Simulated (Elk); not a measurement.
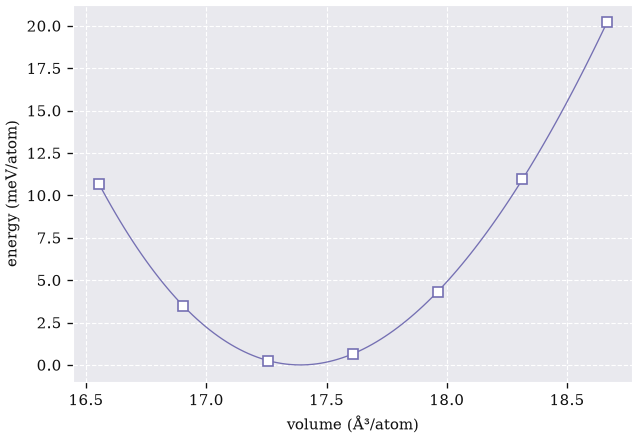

**Figure.** Energy against volume for MgS, space group Fm-3m (No. 225).

A third-order Birch–Murnaghan fit gives V0 = 17.39 Å³/atom, B0 = 78.1 GPa and B′ = 4.1. The energy is 10.70 meV/atom at volume 16.55 Å³/atom and 20.22 meV/atom at 18.67 Å³/atom; the lowest computed point is at volume 17.26 Å³/atom (0.25 meV/atom), in a single well.

Calculation (Elk 11.2.3 (patched build)): all-electron LAPW DFT, no spin polarisation; energies at scaled volumes of the given cell, shape and fractions fixed, counted from the fit's minimum, third-order Birch-Murnaghan fit. Level: PBEsol.

k mesh 9×9×9; occupations Fermi–Dirac; smearing width 0.05 eV; potentials APW+lo converged; program settings rgkmax 10.

Cell as given: a = 3.679 Å, b = 3.679 Å, c = 3.679 Å, α = 60.00°, β = 60.00°, γ = 60.00°; 2 atoms.

The PBEsol equation of state behind this (2 atoms in its input) took 6.7 min on 2 threads of Arm Neoverse N1. Command: `OMP_NUM_THREADS=2 elk`. The host was shared with other jobs, which can slow a run.
